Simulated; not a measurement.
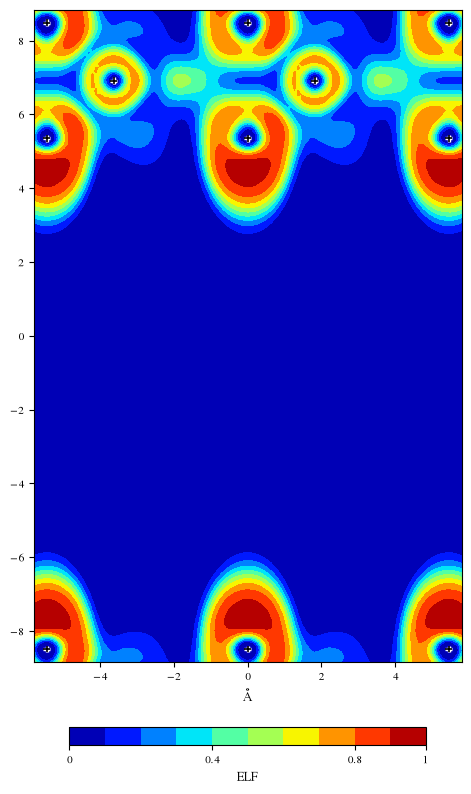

The ELF on a plane through atoms (crosses mark nuclei in the plane).

Method: DFT PBEsol, scalar-relativistic, plane waves, PAW.

Candidates:
A. WS2, a = 3.15 Å, b = 5.45 Å, c = 16.97 Å, α = 90.00°, β = 92.58°, γ = 90.00°. Space group C2; a cell that goes back to a database of computed crystals (as listed there, or changed since), not necessarily the ambient phase.
B. TaN, a = 4.38 Å, b = 4.38 Å, c = 4.38 Å, α = 90.00°, β = 90.00°, γ = 90.00°. Space group Fm-3m.

Which system is this?

Answer. Candidate A: WS2 on the (100) plane of the conventional cell, which holds W and S. W–S (2.40 Å): the ELF peaks at about 0.85 in the valence shell of S, 0.8 Å from its nucleus, and is about 0.50 at the midpoint.

Run times: of two timed runs behind this (inputs of 2 to 3 atoms), the shorter took 16 s of wall time and the longer 25 s, on one thread of AMD EPYC 9R45 (Zen 5) or Arm Neoverse V1. The hosts were shared, and the program was a development build.
